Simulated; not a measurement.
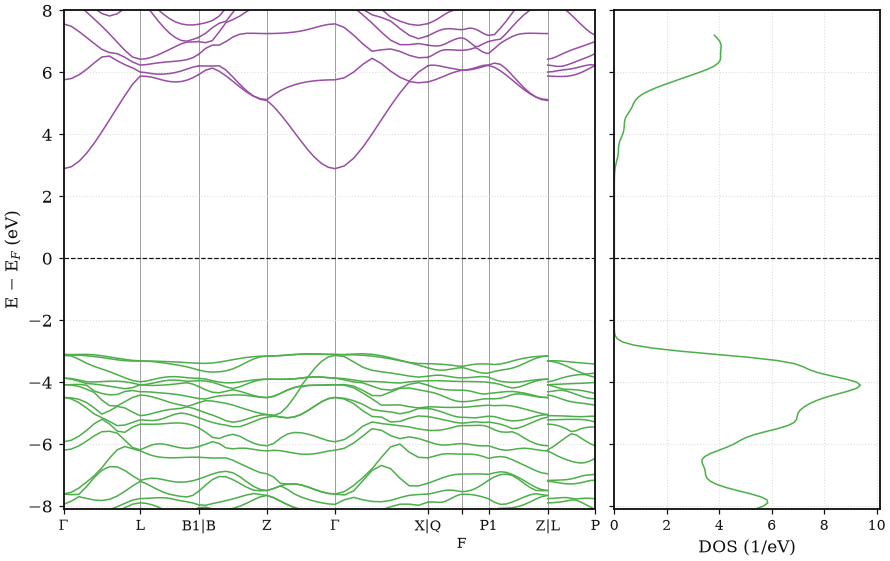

Band structure and density of states. Energies are counted from the Fermi level. The DOS curve is built from the levels of the k mesh with Gaussians 0.55 eV wide, which also blur the band edges; ripples of that width can come from the mesh.

**What lattice type does the k path imply?**

A rhombohedral lattice: the path Γ–L–B1|B–Z–Γ–X|Q–F–P1–Z|L–P runs through the special points of its Brillouin zone.

Calculation on Al$_{2}$O$_{3}$, space group R-3, 10 atoms in the primitive cell; a = 4.798 Å, c = 13.388 Å (hexagonal axes).

Computed with an electronic-structure code: LDA, built-in PAW, no spin polarisation, no spin-orbit coupling, 7×7×7 k mesh, 420 eV cutoff.

**Read off the fundamental gap and say whether it is direct.**

The material is gapped. The gap along this path is 5.98 eV, from the valence-band top between Γ and X to the conduction-band bottom at Γ; the smallest direct gap, at Γ, is only slightly larger at 6.00 eV. At Γ the top valence band lies only 0.02 eV lower.

**What are the direct gaps at P, L and Z?**

The direct gaps are 9.64 eV at P, 9.20 eV at L and 8.25 eV at Z.

The PAW data sets were made with another functional. LDA, GGA and most meta-GGA functionals understate gaps. The cell is at −4 GPa in this functional. The usual form of Al2O3 is corundum. In reduced coordinates of the cell that was run, L is (0.5, 0, 0), B1 is (0.5, 0.231, −0.231), B is (0.769, 0.5, 0.231), Z is (0.5, 0.5, 0.5), X is (0.365, 0, −0.365), Q is (0.635, 0.365, 0), F is (0.5, 0.5, 0), P1 is (0.635, 0.635, 0.231) and P is (0.769, 0.365, 0.365).

Cost: the LDA band structure behind this (10 atoms in its input) took 16 s of wall time on 4 threads of Intel Xeon at 2.5 GHz (Skylake/Cascade Lake), with a peak memory of 0.58 GiB. Command: `dft run input.yaml --threads 4 --pin off --max-ram 11264MiB --backend cpu --events-out ev --progress --plain --runs-dir out`. The host was shared, and the program was a development build.
